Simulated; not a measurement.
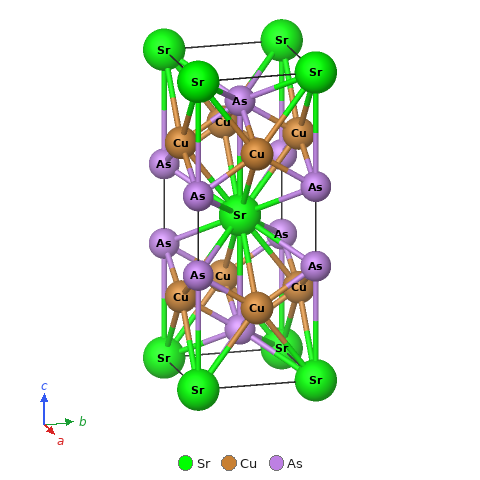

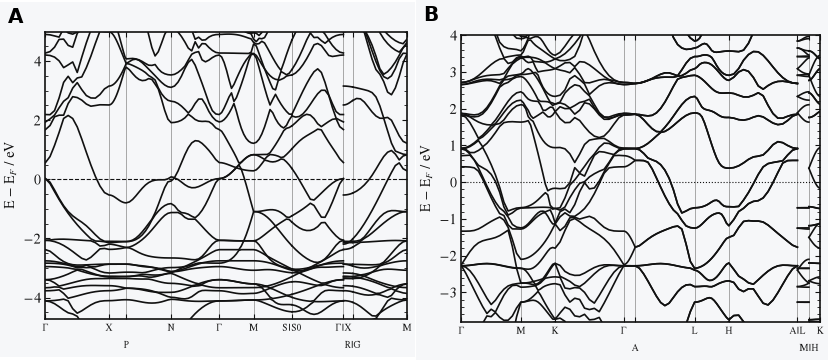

The first picture shows a structure, the second two computed band structures of different materials (energies from the Fermi level, put mid-gap where there is a gap). The structure was calculated with DFT LDA, scalar-relativistic, plane waves, PAW, no spin polarisation.

### Which plot belongs to the structure shown?

A. The structure is SrCu$_{2}$As$_{2}$, space group I4/mmm, 5 atoms in the cell, and the calculation gives a metal. The other plot: B is Ti$_{2}$AlC, space group P6_3/mmc (No. 194), 8 atoms in the cell (PBEsol, metal).

Run times: of two timed runs behind this, the shorter took 66 s of wall time and the longer 1.7 min, on 2 threads of Arm Neoverse V1 or Arm Neoverse V2. Shared hosts; development build.
